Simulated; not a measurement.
InP

```
CELL_PARAMETERS angstrom
0.00000 -2.75771 2.75771
-2.75771 2.75771 0.00000
-6.61849 -6.61849 -6.61849
ATOMIC_POSITIONS crystal
In 0.33333 0.66667 0.66667
In 0.66667 0.33333 0.33333
In 0.00000 0.00000 0.00000
P 0.33333 0.66667 0.91667
P 0.66667 0.33333 0.58333
P 0.00000 0.00000 0.25000
```

Space group R3m; not relaxed (largest force 0.9 eV/Å); computed pressure about 5 GPa in this cell.

Method: DFT r2SCAN, scalar-relativistic, plane waves, PAW.

### What will maps of the valence pseudo-density and electron localisation function show?

In–P (2.45 Å): ρ is about 0.53 e/Å³ halfway; the ELF peaks at about 0.90 in the valence shell of P, 0.9 Å from its nucleus, and is about 0.55 at the midpoint.

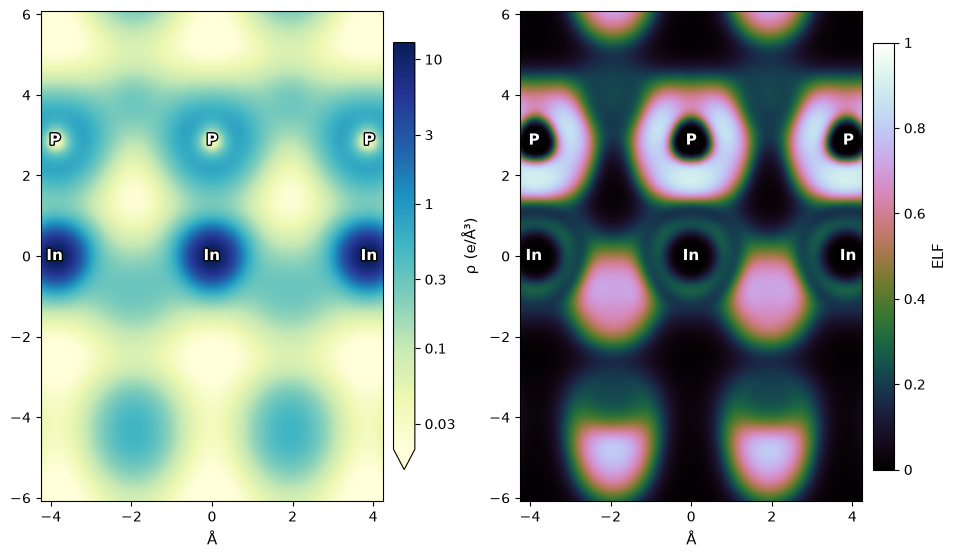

Computed valence pseudo-density and electron localisation function on the (100) plane of the conventional cell, in this order. 

Core electrons are frozen (PAW), and the valence fields are smoothed inside the atomic spheres.

A run of the r2SCAN single point behind this (2 atoms in its input) took 18 s of wall time on one thread of Intel Xeon at 2.7 GHz, with a peak memory of 0.63 GiB. The host was shared, so the time is rough. The program was a development build.
